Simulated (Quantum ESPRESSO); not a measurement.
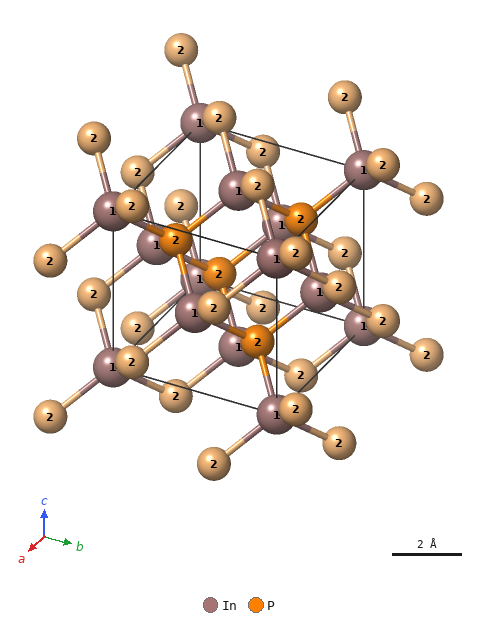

Figure 1. The structure (ball-and-stick view of the cell 4 times as large as that of the calculation, set on its symmetry axes, seen at an oblique angle; neighbours outside the cell are drawn fainter; atoms are numbered from 1 in the order of the input). Near neighbours in the crystal (not all of them lie inside the picture): In has 4 P at 2.36 Å; P has 4 In at 2.36 Å.

# Run report: InP, projected density-of-states run (part 1 of 2)

System: InP (2 atoms in the cell).
Method: Kohn-Sham DFT of a periodic cell, PBE with D3, spin-orbit coupling, PseudoDojo 0.4 FR PBE stringent, no spin polarisation (Quantum ESPRESSO 7.5).

The structure derives from an entry of the Crystallography Open Database. The geometry was changed: volume scaled by 0.8.

## The input
```
&CONTROL
  calculation = 'scf'
  prefix = 'pwscf'
  outdir = './tmp'
  pseudo_dir = './pseudo'
  tprnfor = .true.
  tstress = .true.
  disk_io = 'low'
/
&SYSTEM
  space_group = 216
  A = 5.44087043
  nat = 2
  ntyp = 2
  ecutwfc = 82
  nbnd = 40
  occupations = 'smearing'
  smearing = 'mv'
  degauss = 0.01469973
  noncolin = .true.
  lspinorb = .true.
  vdw_corr = 'grimme-d3'
  dftd3_version = 3
/
&ELECTRONS
  conv_thr = 4d-10
  electron_maxstep = 120
  mixing_beta = 0.5
/
ATOMIC_SPECIES
In   114.8180 In.upf
P     30.9738 P.upf
ATOMIC_POSITIONS crystal_sg
In     0.0000000000    0.0000000000    0.0000000000
P      0.2500000000    0.2500000000    0.2500000000
K_POINTS automatic
8 8 8 0 0 0
```

## File pp_density.in
```
&INPUTPP
  prefix = 'pwscf'
  outdir = './tmp'
  filplot = 'density.dat'
  plot_num = 0
/
&PLOT
  nfile = 1
  filepp(1) = 'density.dat'
  iflag = 3
  output_format = 6
  fileout = 'density.cube'
/
```

## File pp_potential.in
```
&INPUTPP
  prefix = 'pwscf'
  outdir = './tmp'
  filplot = 'potential.dat'
  plot_num = 11
/
&PLOT
  nfile = 1
  filepp(1) = 'potential.dat'
  iflag = 3
  output_format = 6
  fileout = 'potential.cube'
/
```

## File nscf.in
```
&CONTROL
  calculation = 'nscf'
  prefix = 'pwscf'
  outdir = './tmp'
  pseudo_dir = './pseudo'
  disk_io = 'low'
/
&SYSTEM
  space_group = 216
  A = 5.44087043
  nat = 2
  ntyp = 2
  ecutwfc = 82
  nbnd = 40
  occupations = 'tetrahedra_opt'
  noncolin = .true.
  lspinorb = .true.
  vdw_corr = 'grimme-d3'
  dftd3_version = 3
/
&ELECTRONS
  conv_thr = 1d-08
  electron_maxstep = 120
  mixing_beta = 0.5
/
ATOMIC_SPECIES
In   114.8180 In.upf
P     30.9738 P.upf
ATOMIC_POSITIONS crystal_sg
In     0.0000000000    0.0000000000    0.0000000000
P      0.2500000000    0.2500000000    0.2500000000
K_POINTS automatic
12 12 12 0 0 0
```

## File projwfc.in
```
&PROJWFC
  prefix = 'pwscf'
  outdir = './tmp'
  filpdos = 'p'
  Emin = -3
  Emax = 22
  DeltaE = 0.05
/
```

Hardware: 1 thread of Arm Neoverse V1, 24 GiB of memory available, shared host.

Run as:
```bash
OMP_NUM_THREADS=1 pw.x -in pw.in > pw.out
OMP_NUM_THREADS=1 pp.x -in pp_density.in > pp_density.out
OMP_NUM_THREADS=1 pp.x -in pp_potential.in > pp_potential.out
OMP_NUM_THREADS=1 pw.x -in nscf.in > nscf.out
OMP_NUM_THREADS=1 projwfc.x -in projwfc.in > projwfc.out
```

## What the program printed
```
This program is part of the open-source Quantum ESPRESSO suite
     for quantum simulation of materials; please cite
         "P. Giannozzi et al., J. Phys.:Condens. Matter 21 395502 (2009);
         "P. Giannozzi et al., J. Phys.:Condens. Matter 29 465901 (2017);
         "P. Giannozzi et al., J. Chem. Phys. 152 154105 (2020);
          URL
     in publications or presentations arising from this work. More details at

     G-vector sticks info
     --------------------
     sticks:   dense  smooth     PW     G-vecs:    dense   smooth      PW
     Sum        1189    1189    349                27317    27317    4285

     Using Slab Decomposition

     bravais-lattice index     =            2
     lattice parameter (alat)  =      10.2818  a.u.
     unit-cell volume          =     271.7326 (a.u.)^3
     number of atoms/cell      =            2
     number of atomic types    =            2
     number of electrons       =        26.00
     number of Kohn-Sham states=           40
     kinetic-energy cutoff     =      82.0000  Ry
     charge density cutoff     =     328.0000  Ry
     scf convergence threshold =      4.0E-10
     mixing beta               =       0.5000
     number of iterations used =            8  plain     mixing
     Exchange-correlation= PBE
                           (   1   4   3   4   0   0   0)
     Non magnetic calculation with spin-orbit

     celldm(1)=  10.281755  celldm(2)=   0.000000  celldm(3)=   0.000000
     celldm(4)=   0.000000  celldm(5)=   0.000000  celldm(6)=   0.000000

     crystal axes: (cart. coord. in units of alat)
               a(1) = (  -0.500000   0.000000   0.500000 )
               a(2) = (   0.000000   0.500000   0.500000 )
               a(3) = (  -0.500000   0.500000   0.000000 )

     reciprocal axes: (cart. coord. in units 2 pi/alat)
               b(1) = ( -1.000000 -1.000000  1.000000 )
               b(2) = (  1.000000  1.000000  1.000000 )
               b(3) = ( -1.000000  1.000000 -1.000000 )

     PseudoPot. # 1 for In read from file:
     In.upf
     Pseudo is Norm-conserving + core correction, Zval = 21.0
     Generated using ONCVPSP code by D. R. Hamann
     Using radial grid of 1986 points, 10 beta functions with:
                l(1) =   0
                l(2) =   0
                l(3) =   1
                l(4) =   1
                l(5) =   1
                l(6) =   1
                l(7) =   2
                l(8) =   2
                l(9) =   2
               l(10) =   2

     PseudoPot. # 2 for P  read from file:
     P.upf
     Pseudo is Norm-conserving + core correction, Zval =  5.0
     Generated using ONCVPSP code by D. R. Hamann
     Using radial grid of 1298 points, 10 beta functions with:
                l(1) =   0
                l(2) =   0
                l(3) =   1
                l(4) =   1
                l(5) =   1
                l(6) =   1
                l(7) =   2
                l(8) =   2
                l(9) =   2
               l(10) =   2

     atomic species   valence    mass     pseudopotential
     In               21.00   114.81800     In( 1.00)
     P                 5.00    30.97380     P ( 1.00)

     24 Sym. Ops. (no inversion) found

   Cartesian axes

     site n.     atom                  positions (alat units)
         1        In     tau(   1) = (   0.0000000   0.0000000   0.0000000  )
         2        P      tau(   2) = (  -0.7500000   0.7500000   0.7500000  )

     --------------------------------------------
     DFT-D3 Dispersion Correction (3-body terms):
     --------------------------------------------
       Reference C6 values for interpolation:

         atom   Coordination number   C6
         P          0.000           383.38
         P          0.995           361.25
         P          2.010           351.11
         P          2.986           303.38
         In         0.000          1515.48
         In         0.963          1357.98
         In         1.938           855.83
         In         2.935           621.66

       Values used:

         atom   Coordination number  R0_AB[au]  C6      C8
         In         5.831            4.027    621.66  91928.85
         P          4.376            3.309    303.38  16807.02

         Molecular C6 ( Ry / a.u.^6 ) =      1791.93

     number of k points=    29  Marzari-Vanderbilt smearing, width (Ry)=  0.0147
                       cart. coord. in units 2pi/alat
        k(    1) = (   0.0000000   0.0000000   0.0000000), wk =   0.0019531
        k(    2) = (  -0.1250000   0.1250000  -0.1250000), wk =   0.0156250
        k(    3) = (  -0.2500000   0.2500000  -0.2500000), wk =   0.0156250
        k(    4) = (  -0.3750000   0.3750000  -0.3750000), wk =   0.0156250
        k(    5) = (   0.5000000  -0.5000000   0.5000000), wk =   0.0078125
        k(    6) = (   0.0000000   0.2500000   0.0000000), wk =   0.0117188
        k(    7) = (  -0.1250000   0.3750000  -0.1250000), wk =   0.0468750
        k(    8) = (  -0.2500000   0.5000000  -0.2500000), wk =   0.0468750
        k(    9) = (   0.6250000  -0.3750000   0.6250000), wk =   0.0468750
        k(   10) = (   0.5000000  -0.2500000   0.5000000), wk =   0.0468750
        k(   11) = (   0.3750000  -0.1250000   0.3750000), wk =   0.0468750
        k(   12) = (   0.2500000   0.0000000   0.2500000), wk =   0.0234375
        k(   13) = (   0.0000000   0.5000000   0.0000000), wk =   0.0117188
        k(   14) = (  -0.1250000   0.6250000  -0.1250000), wk =   0.0468750
        k(   15) = (   0.7500000  -0.2500000   0.7500000), wk =   0.0468750
        k(   16) = (   0.6250000  -0.1250000   0.6250000), wk =   0.0468750
        k(   17) = (   0.5000000   0.0000000   0.5000000), wk =   0.0234375
        k(   18) = (   0.0000000   0.7500000   0.0000000), wk =   0.0117188
        k(   19) = (   0.8750000  -0.1250000   0.8750000), wk =   0.0468750
        k(   20) = (   0.7500000   0.0000000   0.7500000), wk =   0.0234375
        k(   21) = (   0.0000000  -1.0000000   0.0000000), wk =   0.0058594
        k(   22) = (  -0.2500000   0.5000000   0.0000000), wk =   0.0468750
        k(   23) = (   0.6250000  -0.3750000   0.8750000), wk =   0.0937500
        k(   24) = (   0.5000000  -0.2500000   0.7500000), wk =   0.0468750
        k(   25) = (   0.7500000  -0.2500000   1.0000000), wk =   0.0468750
        k(   26) = (   0.6250000  -0.1250000   0.8750000), wk =   0.0937500
        k(   27) = (   0.5000000   0.0000000   0.7500000), wk =   0.0468750
        k(   28) = (  -0.2500000  -1.0000000   0.0000000), wk =   0.0234375
        k(   29) = (  -0.5000000  -1.0000000   0.0000000), wk =   0.0117188

     Dense  grid:    27317 G-vectors     FFT dimensions: (  45,  45,  45)

     Initial potential from superposition of free atoms

     starting charge      25.9959, renormalised to      26.0000
     Starting wfcs are   34 randomized atomic wfcs +    6 random wfcs

     Self-consistent Calculation

     iteration #  1     ecut=    82.00 Ry     beta= 0.50
     Davidson diagonalization with overlap
     ethr =  1.00E-02,  avg # of iterations =  5.1

     Threshold (ethr) on eigenvalues was too large:
     Diagonalizing with lowered threshold

     Davidson diagonalization with overlap
     ethr =  4.75E-04,  avg # of iterations =  1.2

     total energy              =    -412.67246661 Ry
     estimated scf accuracy    <       0.12198758 Ry

     iteration #  2     ecut=    82.00 Ry     beta= 0.50
     Davidson diagonalization with overlap
     ethr =  4.69E-04,  avg # of iterations =  2.0

     total energy              =    -412.69592037 Ry
     estimated scf accuracy    <       0.00678566 Ry

     iteration #  3     ecut=    82.00 Ry     beta= 0.50
     Davidson diagonalization with overlap
     ethr =  2.61E-05,  avg # of iterations =  4.6

     total energy              =    -412.69649804 Ry
     estimated scf accuracy    <       0.00118322 Ry

     iteration #  4     ecut=    82.00 Ry     beta= 0.50
     Davidson diagonalization with overlap
     ethr =  4.55E-06,  avg # of iterations =  2.5

     total energy              =    -412.69654535 Ry
     estimated scf accuracy    <       0.00004861 Ry

     iteration #  5     ecut=    82.00 Ry     beta= 0.50
     Davidson diagonalization with overlap
     ethr =  1.87E-07,  avg # of iterations =  2.2

     total energy              =    -412.69655087 Ry
     estimated scf accuracy    <       0.00000126 Ry

     iteration #  6     ecut=    82.00 Ry     beta= 0.50
     Davidson diagonalization with overlap
     ethr =  4.86E-09,  avg # of iterations =  2.2

     total energy              =    -412.69655125 Ry
     estimated scf accuracy    <       0.00000013 Ry

     iteration #  7     ecut=    82.00 Ry     beta= 0.50
     Davidson diagonalization with overlap
     ethr =  5.08E-10,  avg # of iterations =  2.1

     total energy              =    -412.69655128 Ry
     estimated scf accuracy    <          2.7E-09 Ry

     iteration #  8     ecut=    82.00 Ry     beta= 0.50
     Davidson diagonalization with overlap
     ethr =  1.02E-11,  avg # of iterations =  3.5

     total energy              =    -412.69655128 Ry
     estimated scf accuracy    <          2.0E-09 Ry

     iteration #  9     ecut=    82.00 Ry     beta= 0.50
     Davidson diagonalization with overlap
     ethr =  7.68E-12,  avg # of iterations =  2.0

     End of self-consistent calculation

          k = 0.0000 0.0000 0.0000 (  3479 PWs)   bands (ev):

  -103.5249-103.5249 -66.6450 -66.6450 -60.0058 -60.0058 -60.0058 -60.0058
    -3.4223  -3.4223  -3.4223  -3.4223  -2.7026  -2.7026  -2.4880  -2.4880
    -2.4880  -2.4880  -1.4360  -1.4360  11.8088  11.8088  11.9085  11.9085
    11.9085  11.9085  13.7482  13.7482  15.5087  15.5087  16.0105  16.0105
    16.0105  16.0105  21.5907  21.5908  21.5908  21.5908  21.5942  21.5942

          k =-0.1250 0.1250-0.1250 (  3416 PWs)   bands (ev):

  -103.5249-103.5249 -66.6450 -66.6450 -60.0059 -60.0059 -60.0058 -60.0058
    -3.4348  -3.4348  -3.4246  -3.4103  -2.7128  -2.7128  -2.5067  -2.5067
    -2.4861  -2.4684  -1.1733  -1.1733  10.2523  10.2523  11.5587  11.5587
    11.6334  11.6522  14.3736  14.3736  15.9753  15.9753  16.3691  16.3738
    16.3749  16.3749  20.7916  20.8231  20.8231  20.8513  22.2211  22.2211

          k =-0.2500 0.2500-0.2500 (  3398 PWs)   bands (ev):

  -103.5249-103.5249 -66.6451 -66.6451 -60.0062 -60.0062 -60.0059 -60.0059
    -3.4687  -3.4687  -3.4172  -3.3971  -2.7155  -2.7155  -2.5395  -2.5395
    -2.4613  -2.4363  -0.4606  -0.4606   7.8692   7.8692  11.0216  11.0216
    11.1226  11.1456  14.2375  14.2375  16.5758  16.5758  16.8287  16.8396
    17.8157  17.8157  20.5734  20.5854  20.5854  20.6391  21.5191  21.5191

          k =-0.3750 0.3750-0.3750 (  3416 PWs)   bands (ev):

  -103.5249-103.5249 -66.6452 -66.6452 -60.0064 -60.0064 -60.0059 -60.0059
    -3.5066  -3.5066  -3.4061  -3.3922  -2.6976  -2.6976  -2.5670  -2.5670
    -2.4259  -2.4083   0.5302   0.5302   5.7587   5.7587  10.6001  10.6001
    10.7223  10.7372  13.9770  13.9770  16.5983  16.5983  16.7696  16.7735
    19.0356  19.0356  21.6470  21.6470  21.7190  21.7190  21.7647  21.8096

          k = 0.5000-0.5000 0.5000 (  3426 PWs)   bands (ev):

  -103.5249-103.5249 -66.6453 -66.6453 -60.0065 -60.0065 -60.0060 -60.0060
    -3.5231  -3.5231  -3.3965  -3.3965  -2.6857  -2.6857  -2.5783  -2.5783
    -2.4030  -2.4030   1.1725   1.1725   4.7278   4.7278  10.4460  10.4460
    10.5812  10.5812  13.8787  13.8787  16.5165  16.5165  16.6613  16.6613
    19.2512  19.2512  22.5726  22.5726  22.9262  22.9262  23.0081  23.0081

          k = 0.0000 0.2500 0.0000 (  3431 PWs)   bands (ev):

  -103.5249-103.5249 -66.6451 -66.6451 -60.0059 -60.0059 -60.0058 -60.0058
    -3.4494  -3.4494  -3.4047  -3.4047  -2.7161  -2.7161  -2.4944  -2.4944
    -2.4880  -2.4880  -1.0910  -1.0910  10.4517  10.4517  11.0681  11.0681
    11.1605  11.1605  15.0088  15.0088  15.1371  15.1371  16.7060  16.7060
    16.9650  16.9650  19.6936  19.6936  21.7131  21.7131  22.9925  22.9925

          k =-0.1250 0.3750-0.1250 (  3417 PWs)   bands (ev):

  -103.5249-103.5249 -66.6451 -66.6451 -60.0061 -60.0061 -60.0059 -60.0059
    -3.4954  -3.4624  -3.3983  -3.3823  -2.7522  -2.6911  -2.5177  -2.5175
    -2.4677  -2.4592  -0.5448  -0.5295   8.5715   8.6121  10.4824  10.5335
    10.6446  10.7085  14.8930  14.9671  15.7139  15.7317  17.3204  17.3689
    17.5927  17.5996  19.6864  19.6921  21.5497  21.5761  23.0009  23.0703

          k =-0.2500 0.5000-0.2500 (  3428 PWs)   bands (ev):

  -103.5249-103.5249 -66.6452 -66.6452 -60.0064 -60.0064 -60.0060 -60.0060
    -3.5438  -3.4784  -3.3906  -3.3694  -2.7726  -2.6527  -2.5481  -2.5405
    -2.4350  -2.4284   0.3594   0.3807   6.4627   6.4731   9.9529  10.0639
    10.1865  10.2023  14.7481  14.7964  16.2192  16.2699  17.5685  17.5827
    17.9766  18.0459  21.0379  21.0460  22.3107  22.3331  22.6330  22.6621

          k = 0.6250-0.3750 0.6250 (  3399 PWs)   bands (ev):

  -103.5249-103.5249 -66.6453 -66.6453 -60.0065 -60.0065 -60.0060 -60.0060
    -3.5705  -3.4903  -3.3832  -3.3676  -2.7751  -2.6193  -2.5765  -2.5520
    -2.4121  -2.4113   1.2324   1.2504   4.9904   5.0000   9.4891   9.5699
    10.1547  10.1670  14.6678  14.6949  16.1712  16.2166  17.2509  17.2520
    19.5082  19.5895  21.5213  21.5675  22.9910  22.9941  23.5599  23.6366

          k = 0.5000-0.2500 0.5000 (  3410 PWs)   bands (ev):

  -103.5249-103.5249 -66.6453 -66.6453 -60.0065 -60.0065 -60.0060 -60.0060
    -3.5640  -3.4861  -3.3794  -3.3731  -2.7791  -2.6193  -2.5820  -2.5478
    -2.4199  -2.4117   1.0000   1.0215   5.3510   5.3580   9.3090   9.3772
    10.4677  10.4852  14.7794  14.7940  16.3258  16.3664  17.0326  17.0364
    19.4087  19.4823  21.3654  21.3863  22.0739  22.1063  23.6446  23.7430

          k = 0.3750-0.1250 0.3750 (  3417 PWs)   bands (ev):
```

Time and hardware: the Quantum ESPRESSO run behind this (2 atoms in its input) needed 7.1 min (wall time) on one thread of Arm Neoverse V1. The machine was shared with other jobs.
